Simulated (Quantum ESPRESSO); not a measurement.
**Run report: WN$_{2}$, single-point calculation**

System: WN$_{2}$ (R-3m, 3 atoms in the cell).
Method: Kohn-Sham DFT of a periodic cell, PBEsol, GBRV 1.5 PBEsol, no spin polarisation (Quantum ESPRESSO 7.5).

The structure derives from an entry of the Crystallography Open Database. The volume is scaled by 0.94.

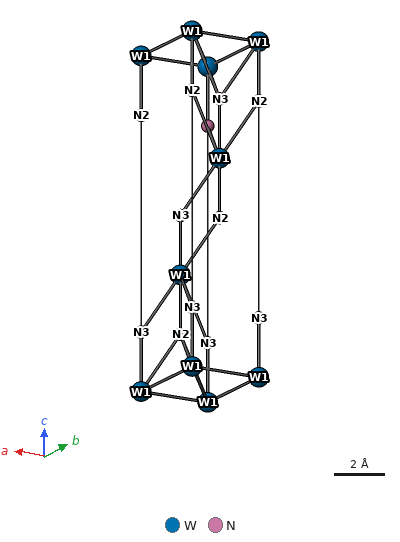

Figure 1. The structure as given in the input (ball-and-stick view of the cell 3 times as large as that of the calculation, set on its symmetry axes, seen at an oblique angle; atoms are numbered from 1 in the order of the input). An atom can appear more than once, as a periodic image.

Input:
```
&CONTROL
  calculation = 'scf'
  prefix = 'pwscf'
  outdir = './tmp'
  pseudo_dir = './pseudo'
  tstress = .true.
  disk_io = 'nowf'
/
&SYSTEM
  ibrav = 0
  nat = 3
  ntyp = 2
  ecutwfc = 56
  ecutrho = 448
  nbnd = 19
  occupations = 'smearing'
  smearing = 'fd'
  degauss = 0.00367493
/
&ELECTRONS
  conv_thr = 6d-10
  electron_maxstep = 120
  mixing_beta = 0.5
/
ATOMIC_SPECIES
W    183.8400 w_pbesol_v1.2.uspp.F.UPF
N     14.0070 n_pbesol_v1.2.uspp.F.UPF
CELL_PARAMETERS angstrom
   1.4155019271    0.8172404187    5.3550707277
  -1.4155019271    0.8172404187    5.3550707277
   0.0000000000   -1.6344808373    5.3550707277
ATOMIC_POSITIONS crystal
W      0.0000000000    0.0000000000    0.0000000000
N      0.8230000000    0.8230000000    0.8230000000
N      0.1770000000    0.1770000000    0.1770000000
K_POINTS automatic
11 11 11 0 0 0
```

Run on 2 threads of Intel Xeon (Sapphire Rapids), 192 GiB of memory available, shared host.

Run as:
```bash
OMP_NUM_THREADS=1 mpirun -n 2 pw.x -nk 2 -in pw.in > pw.out
```

Log:
```
This program is part of the open-source Quantum ESPRESSO suite
     for quantum simulation of materials; please cite
         "P. Giannozzi et al., J. Phys.:Condens. Matter 21 395502 (2009);
         "P. Giannozzi et al., J. Phys.:Condens. Matter 29 465901 (2017);
         "P. Giannozzi et al., J. Chem. Phys. 152 154105 (2020);
          URL
     in publications or presentations arising from this work. More details at

     Message from routine setup:
     using ibrav=0 with symmetry is DISCOURAGED, use correct ibrav instead

     K-points division:     npool     =       2
     Subspace diagonalization in iterative solution of the eigenvalue problem:
     a serial algorithm will be used

     G-vector sticks info
     --------------------
     sticks:   dense  smooth     PW     G-vecs:    dense   smooth      PW
     Sum        1939     973    331                40071    14155    2825

     Using Slab Decomposition

     bravais-lattice index     =            0
     lattice parameter (alat)  =      10.5805  a.u.
     unit-cell volume          =     250.8265 (a.u.)^3
     number of atoms/cell      =            3
     number of atomic types    =            2
     number of electrons       =        24.00
     number of Kohn-Sham states=           19
     kinetic-energy cutoff     =      56.0000  Ry
     charge density cutoff     =     448.0000  Ry
     scf convergence threshold =      6.0E-10
     mixing beta               =       0.5000
     number of iterations used =            8  plain     mixing
     Exchange-correlation= SLA  PW   PSX  PSC
                           (   1   4  10   8   0   0   0)

     celldm(1)=  10.580494  celldm(2)=   0.000000  celldm(3)=   0.000000
     celldm(4)=   0.000000  celldm(5)=   0.000000  celldm(6)=   0.000000

     crystal axes: (cart. coord. in units of alat)
               a(1) = (   0.252815   0.145963   0.956441 )
               a(2) = (  -0.252815   0.145963   0.956441 )
               a(3) = (   0.000000  -0.291926   0.956441 )

     reciprocal axes: (cart. coord. in units 2 pi/alat)
               b(1) = (  1.977728  1.141842  0.348514 )
               b(2) = ( -1.977728  1.141842  0.348514 )
               b(3) = ( -0.000000 -2.283684  0.348514 )

     PseudoPot. # 1 for W  read from file:
     w_pbesol_v1.2.uspp.F.UPF
     Pseudo is Ultrasoft + core correction, Zval = 14.0
     Generated by new atomic code, or converted to UPF format
     Using radial grid of  923 points,  8 beta functions with:
                l(1) =   0
                l(2) =   0
                l(3) =   0
                l(4) =   1
                l(5) =   1
                l(6) =   2
                l(7) =   2
                l(8) =   3
     Q(r) pseudized with  6 coefficients,  rinner =    1.350   1.350   1.350
                                                       1.350   1.350   1.350
                                                       1.350

     PseudoPot. # 2 for N  read from file:
     n_pbesol_v1.2.uspp.F.UPF
     Pseudo is Ultrasoft + core correction, Zval =  5.0
     Generated by new atomic code, or converted to UPF format
     Using radial grid of  729 points,  4 beta functions with:
                l(1) =   0
                l(2) =   0
                l(3) =   1
                l(4) =   1
     Q(r) pseudized with  8 coefficients,  rinner =    0.900   0.900   0.900

     atomic species   valence    mass     pseudopotential
     W                14.00   183.84000     W ( 1.00)
     N                 5.00    14.00700     N ( 1.00)

     12 Sym. Ops., with inversion, found

   Cartesian axes

     site n.     atom                  positions (alat units)
         1        W      tau(   1) = (   0.0000000   0.0000000   0.0000000  )
         2        N      tau(   2) = (  -0.0000000   0.0000000   2.3614526  )
         3        N      tau(   3) = (  -0.0000000   0.0000000   0.5078701  )

     number of k points=   146  Fermi-Dirac smearing, width (Ry)=  0.0037

     Number of k-points >= 100: set verbosity='high' to print them.

     Dense  grid:    40071 G-vectors     FFT dimensions: (  72,  72,  72)

     Smooth grid:    14155 G-vectors     FFT dimensions: (  54,  54,  54)

     Initial potential from superposition of free atoms

     starting charge      23.8997, renormalised to      24.0000

     negative rho (up, down):  6.292E-02 0.000E+00
     Starting wfcs are   21 randomized atomic wfcs

     Self-consistent Calculation

     iteration #  1     ecut=    56.00 Ry     beta= 0.50
     Davidson diagonalization with overlap
     ethr =  1.00E-02,  avg # of iterations =  2.3

     Threshold (ethr) on eigenvalues was too large:
     Diagonalizing with lowered threshold

     Davidson diagonalization with overlap
     ethr =  7.61E-04,  avg # of iterations =  1.0

     negative rho (up, down):  6.479E-02 0.000E+00

     total energy              =    -198.59796865 Ry
     estimated scf accuracy    <       0.18635365 Ry

     iteration #  2     ecut=    56.00 Ry     beta= 0.50
     Davidson diagonalization with overlap
     ethr =  7.76E-04,  avg # of iterations =  2.4

     negative rho (up, down):  6.480E-02 0.000E+00

     total energy              =    -198.52149609 Ry
     estimated scf accuracy    <       1.00885224 Ry

     iteration #  3     ecut=    56.00 Ry     beta= 0.50
     Davidson diagonalization with overlap
     ethr =  7.76E-04,  avg # of iterations =  1.8

     negative rho (up, down):  6.609E-02 0.000E+00

     total energy              =    -198.63910306 Ry
     estimated scf accuracy    <       0.09575094 Ry

     iteration #  4     ecut=    56.00 Ry     beta= 0.50
     Davidson diagonalization with overlap
     ethr =  3.99E-04,  avg # of iterations =  1.0

     negative rho (up, down):  6.675E-02 0.000E+00

     total energy              =    -198.64731888 Ry
     estimated scf accuracy    <       0.00141409 Ry

     iteration #  5     ecut=    56.00 Ry     beta= 0.50
     Davidson diagonalization with overlap
     ethr =  5.89E-06,  avg # of iterations =  1.7

     negative rho (up, down):  6.686E-02 0.000E+00

     total energy              =    -198.64747060 Ry
     estimated scf accuracy    <       0.00021381 Ry

     iteration #  6     ecut=    56.00 Ry     beta= 0.50
     Davidson diagonalization with overlap
     ethr =  8.91E-07,  avg # of iterations =  1.5

     negative rho (up, down):  6.682E-02 0.000E+00

     total energy              =    -198.64748795 Ry
     estimated scf accuracy    <       0.00000155 Ry

     iteration #  7     ecut=    56.00 Ry     beta= 0.50
     Davidson diagonalization with overlap
     ethr =  6.46E-09,  avg # of iterations =  4.1

     negative rho (up, down):  6.675E-02 0.000E+00

     total energy              =    -198.64748929 Ry
     estimated scf accuracy    <       0.00000082 Ry

     iteration #  8     ecut=    56.00 Ry     beta= 0.50
     Davidson diagonalization with overlap
     ethr =  3.40E-09,  avg # of iterations =  1.0

     negative rho (up, down):  6.667E-02 0.000E+00

     total energy              =    -198.64748934 Ry
     estimated scf accuracy    <       0.00000003 Ry

     iteration #  9     ecut=    56.00 Ry     beta= 0.50
     Davidson diagonalization with overlap
     ethr =  1.40E-10,  avg # of iterations =  3.1

     negative rho (up, down):  6.668E-02 0.000E+00

     total energy              =    -198.64748934 Ry
     estimated scf accuracy    <          2.9E-09 Ry

     iteration # 10     ecut=    56.00 Ry     beta= 0.50
     Davidson diagonalization with overlap
     ethr =  1.19E-11,  avg # of iterations =  1.8

     negative rho (up, down):  6.668E-02 0.000E+00

     End of self-consistent calculation

     Number of k-points >= 100: set verbosity='high' to print the bands.

     the Fermi energy is    12.8404 ev

!    total energy              =    -198.64748934 Ry
     estimated scf accuracy    <          2.9E-10 Ry
     smearing contrib. (-TS)   =      -0.00137029 Ry
     internal energy E=F+TS    =    -198.64611905 Ry

     The total energy is F=E-TS. E is the sum of the following terms:
     one-electron contribution =     -34.11791374 Ry
     hartree contribution      =      28.10675556 Ry
     xc contribution           =     -50.86636692 Ry
     ewald contribution        =    -141.76859397 Ry

     convergence has been achieved in  10 iterations

     Computing stress (Cartesian axis) and pressure

     negative rho (up, down):  6.668E-02 0.000E+00
          total   stress  (Ry/bohr**3)                   (kbar)     P=     -181.65
  -0.00126070   0.00000000   0.00000000         -185.46        0.00        0.00
  -0.00000000  -0.00126070   0.00000000           -0.00     -185.46        0.00
   0.00000000   0.00000000  -0.00118309            0.00        0.00     -174.04

=------------------------------------------------------------------------------=
   JOB DONE.
=------------------------------------------------------------------------------=
```

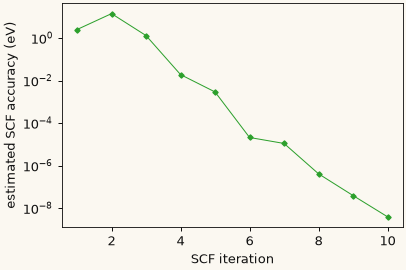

Figure 2. Convergence of the self-consistent field: estimated SCF accuracy against the iteration. The field takes 10 iterations in all.

Key numbers:

| quantity | value |
| --- | --- |
| outcome | converged |
| space group (tolerance 0.01 Å) | R-3m (166) |
| electrons treated | 24 |
| free energy | −2702.7368 eV |
| Fermi energy | 12.840 eV |
| gap on the k-point mesh | none (metallic) |
| pressure | −18.16 GPa |
| wall time | 2.7 min (CPU time 5.4 min) |
| peak memory | 0.5 GiB |

Remarks:

Notes on the run: negative rho. Spin–orbit coupling is left out, which matters for W. The cell is under a tension of 18.2 GPa at this level, so it is not at its volume of zero pressure.
